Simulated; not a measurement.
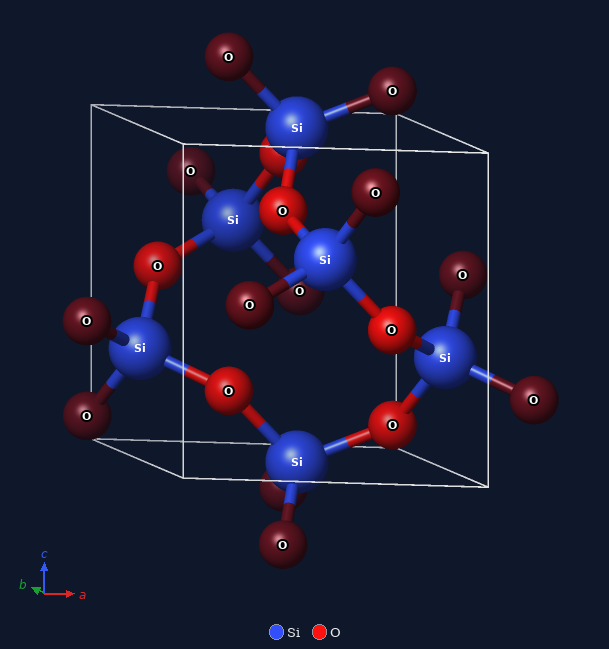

Crystal structure, ball-and-stick style, seen slightly off an axis. Lines trace the edges of the conventional unit cell. The bonded neighbours beyond the faces are included, in fainter colours.

SiO2, space group P3_221 (No. 154), a = 5.04 Å, b = 5.04 Å, c = 5.42 Å, α = 90.00°, β = 90.00°, γ = 120.00°.

Method: DFT PBE+D3(BJ), scalar-relativistic, plane waves, PAW; E_cut = 420 eV, the zone sampled with 6×6×4 points, Gaussian smearing of 0.05 eV, no spin polarisation.

**Classify it as metallic or gapped, with the value.**

An insulator at this level, with a gap of 5.41 eV on the k-mesh (the true edges may lie between mesh points, so the gap can be somewhat smaller).

**Which way would the volume go on relaxing?**

The computed pressure is -8.4 GPa (stretched: it would shrink). The stress isn't hydrostatic: its largest component is 9.5 GPa in size.

The model was built from a structure as deposited in the Crystallography Open Database. The cell was then strained or its atoms displaced on purpose. A calculation with the program used it as input.

At this level of theory the cell isn't at rest (stretched, at -8 GPa and forces up to 0.6 eV/Å), so its distances can differ from those at equilibrium, the more so the softer the solid.

The PBE+D3(BJ) single point behind this (9 atoms in its input) needed 1.9 s of wall time on 2 threads of Intel Xeon 6975P-C (Granite Rapids), with a peak memory of 0.42 GiB. Command: `dft run input.yaml --threads 2 --pin off --max-ram 5120MiB --backend cpu --events-out ev --progress --plain --runs-dir out`. The host was shared, so the time is rough. The program was a development build.
